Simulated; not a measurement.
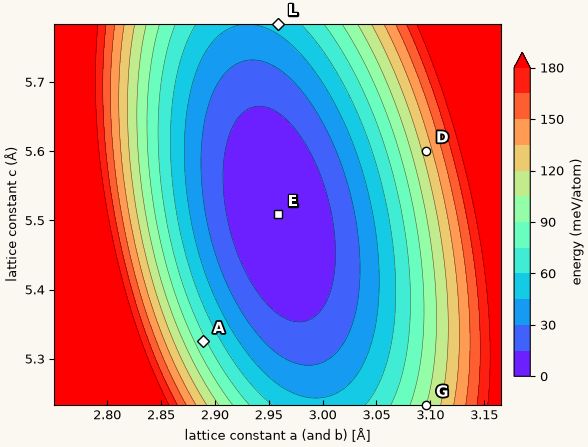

NbN (P6_3/mmc, No. 194; 4 atoms in the cell). The energy is mapped over the lattice constants a and c of the conventional cell. Coordinates scanned: (1) lattice constant a (and b); (2) lattice constant c. Nothing is relaxed (symmetry fixes all fractional coordinates). The scan uses a 7 × 7 grid. Points are written as (first, second). Energies: meV/atom, counted from the lowest grid point. Level of theory: DFT PBEsol, scalar-relativistic, plane waves, PAW. Settings: cutoff 520 eV, k-mesh 15×15×8 in the order of the run's cell vectors, gaussian smearing 0.15 eV, no spin polarisation.

The picture shows filled contours, one colour for all values above the top of the scale, lettered points. Between grid points the surface is interpolated.

### Rank the lettered points by energy, lowest first.

E (0 meV/atom), L (50 meV/atom), A (79 meV/atom), G (105 meV/atom), D (126 meV/atom).

### What kind of point is each of A, D, E: minimum, saddle, maximum or slope?

A: on a slope; D: on a slope; E: minimum. (In these two coordinates alone; a stationary point may lie a little off the grid point.)

PAW datasets: the set soft_1.

Timing: the run behind this (4 atoms in its input) took 7.6 min on 2 threads of Arm Neoverse N1. Launch command: `dft run input.yaml --threads 2 --pin off --max-ram 4096MiB --backend cpu --events-out ev --progress --plain --runs-dir out`. The host was shared, and the program was a development build.
